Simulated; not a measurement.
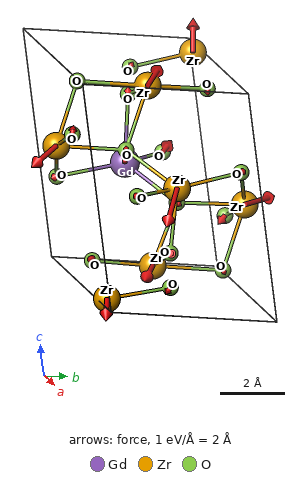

Starting geometry of a defect cell of composition GdZr₇O₁₆ (cell charge −1) with the computed forces as red arrows. Style: ball-and-stick. Shown: the cell of the calculation, slightly off an axis.

Computed with DFT PBE, scalar-relativistic, plane waves, PAW. Set-up: plane-wave cutoff 420 eV; k-point mesh 2 × 2 × 2; occupations gaussian; smearing width 0.02 eV; mesh shifted by (0.5, 0.5, 0.5); collinear spin; atoms relaxed in a fixed cell; force threshold 0.03 eV/Å; at most 40 steps.

> Is this structure relaxed? If not, where do the atoms go?

It isn't relaxed: the largest force vector, on a Zr atom, is 0.90 eV/Å. The final displacements follow the starting forces only in part (cosine between the two patterns 0.33). The atom that moves furthest is an O atom (0.10 Å along [1 0 2]). By element the largest moves are O 0.10 Å, Zr 0.03 Å, Gd 0.01 Å. The cell stays as it was. Among the contacts that change: Zr–Zr 3.431 → 3.468 Å, O–Zr 2.216 → 2.250 Å, Zr–Zr 3.469 → 3.499 Å, Zr–Zr 3.368 → 3.341 Å. The energy falls by 70.1 meV per cell of the calculation in 4 accepted moves (5 points after the start). The largest force component goes from 0.88 to 0.013 eV/Å. 1 step only repeated the SCF at the same geometry.

Limits of the set-up: the periodic images lie only 6.8 Å apart, so the values are limited by the cell's size; the cell is charged, on a uniform background, and energies carry no finite-size correction.

Cost: the PBE relaxation behind this (24 atoms in its input) took 40 s of wall time on 8 threads of Arm Neoverse V2, with a peak memory of 1.6 GiB. The command was `dft run input.yaml --threads 8 --pin off --max-ram 16384MiB --backend cpu --events-out ev --progress --plain --runs-dir out`. The host was shared, and the program was a development build.
